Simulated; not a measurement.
System: Cu2O, space group Pn-3m (No. 224), 6 atoms in the cell.

```
Cu O
1.0
     4.26000    0.00000    0.00000
     0.00000    4.26000    0.00000
     0.00000    0.00000    4.26000
Cu O
4 2
Cartesian
  3.1950 1.0650 3.1950
  3.1950 3.1950 1.0650
  1.0650 3.1950 3.1950
  1.0650 1.0650 1.0650
  2.1300 2.1300 2.1300
  0.0000 0.0000 0.0000
```

Computed with an electronic-structure code: PBE, built-in PAW, no spin polarisation, no spin-orbit coupling, 6×6×6 k mesh, 420 eV cutoff.

Predict the main features of the band structure and density of states. The path is Γ–X–M–Γ–R–X|M–R.

The material is gapped. The gap along this path is 0.53 eV and direct: both edges lie at Γ. Three bands meet at the valence-band top at Γ: it is triply degenerate (spin aside). The top valence band spans 0.7 eV and the lowest conduction band 1.9 eV. The direct gaps are 2.65 eV at X, 2.56 eV at M and 2.99 eV at R.

LDA, GGA and most meta-GGA functionals understate gaps. The cell is at 3 GPa in this functional.

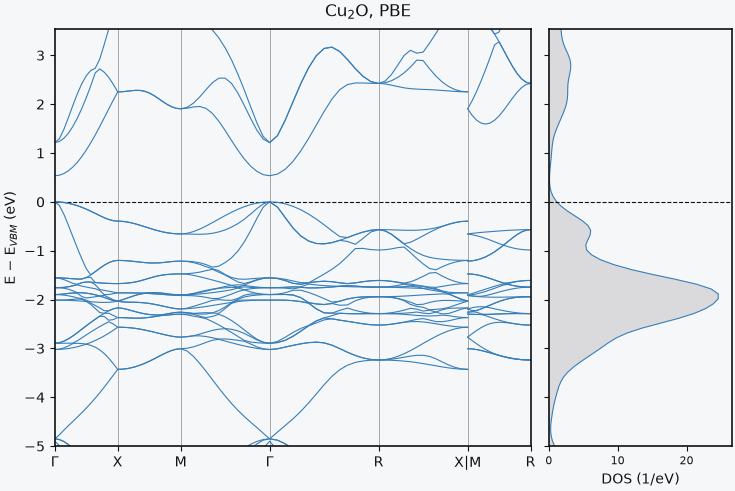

Band structure and density of states. Energies are counted from the top of the valence band. The DOS curve is built from the levels of the k mesh with Gaussians 0.55 eV wide, which also blur the band edges; ripples of that width can come from the mesh.

Timing: the PBE band structure behind this (6 atoms in its input) needed 15 s of wall time on 2 threads of Intel Xeon Platinum 8488C (Sapphire Rapids), with a peak memory of 0.51 GiB. The command was `dft run input.yaml --threads 2 --pin off --max-ram 5632MiB --backend cpu --events-out ev --progress --plain --runs-dir out`. The host was shared with other jobs. The program was a development build.
